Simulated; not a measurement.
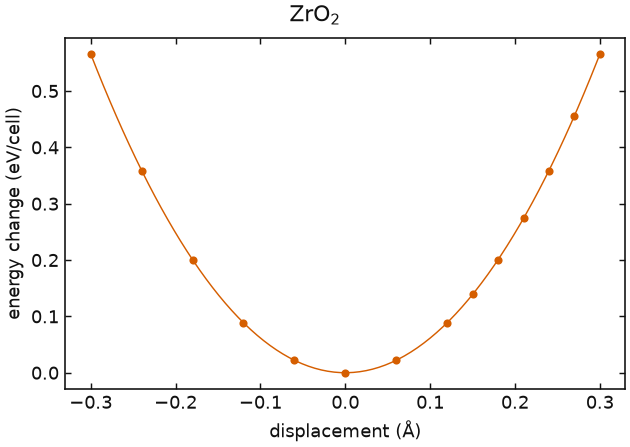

Plotted: energy change against displacement for ZrO₂, space group Fm-3m (No. 225).

Structure:
```
CELL_PARAMETERS angstrom
5.07000 0.00000 0.00000
0.00000 -5.07000 0.00000
0.00000 0.00000 -5.07000
ATOMIC_POSITIONS crystal
Zr 0.00000 0.50000 0.50000
Zr 0.50000 0.00000 0.50000
Zr 0.50000 0.50000 0.00000
Zr 0.00000 0.00000 0.00000
O 0.25000 0.25000 0.25000
O 0.75000 0.75000 0.25000
O 0.75000 0.25000 0.75000
O 0.25000 0.75000 0.75000
O 0.75000 0.75000 0.75000
O 0.25000 0.25000 0.75000
O 0.25000 0.75000 0.25000
O 0.75000 0.25000 0.25000
```

Method: one atom of a crystal moved along a line, all else fixed, by plane-wave density functional theory with PAW datasets, free energies less that of the undisturbed cell, pressure positive in compression; scalar-relativistic. Level: r2SCAN, no spin polarisation.

```csv
setting,value
wave cutoff,500 eV
k mesh,6×6×6
occupations,Gaussian
smearing width,0.05 eV
k shift,"(0, 0, 0) (mesh steps)"
start,as given
moved atom,5
direction,"(1, 0, 0) (Cartesian unit vector)"
```

The points at displacement −0.24, −0.12, 0.18 and 0.3 follow from computed ones by symmetry.

From this curve and the settings, what does the calculation give for the force along the direction (sum over moved atoms), pressure and gap on the k mesh at the same points?

The force along the direction (sum over moved atoms) falls from 3.86 eV/Å at displacement −0.30 Å to −3.86 eV/Å at 0.30 Å, and changes sign near 0.00 Å. The pressure goes from 4.901 GPa at displacement −0.30 Å to 4.901 GPa at 0.30 Å, not monotonically, with a low of 3.005 GPa at 0.00 Å. The gap on the k mesh stays open and runs from 3.847 eV at displacement −0.30 Å to 3.847 eV at 0.30 Å, with its largest value, 3.922 eV, at 0.00 Å.

| displacement (Å) | force along the direction (sum over moved atoms) (eV/Å) | pressure (GPa) | gap on the k mesh (eV) |
| --- | --- | --- | --- |
| −0.30 | 3.86 | 4.901 | 3.847 |
| −0.24 | 3.04 | 4.221 | 3.861 |
| −0.18 | 2.25 | 3.690 | 3.875 |
| −0.12 | 1.48 | 3.310 | 3.890 |
| −0.06 | 0.74 | 3.082 | 3.907 |
| 0.00 | 0.00 | 3.005 | 3.922 |
| 0.06 | −0.74 | 3.082 | 3.907 |
| 0.12 | −1.48 | 3.310 | 3.890 |
| 0.15 | −1.86 | 3.481 | 3.882 |
| 0.18 | −2.25 | 3.690 | 3.875 |
| 0.21 | −2.64 | 3.937 | 3.867 |
| 0.24 | −3.04 | 4.221 | 3.861 |
| 0.27 | −3.44 | 4.542 | 3.854 |
| 0.30 | −3.86 | 4.901 | 3.847 |

Limits of the calculation: reference crystal is not relaxed.

Time and hardware: 10 of the runs behind this (r2SCAN single point; inputs of 12 atoms) needed 8 to 36 s of wall time each (median 28 s), on 2 threads of virtual AMD Turin (Zen 5). Launch command: `dft run input.yaml --threads 2 --pin off --max-ram 5120MiB --backend cpu --events-out ev --progress --plain --runs-dir out`. The hosts were shared with other jobs. The program was a development build.
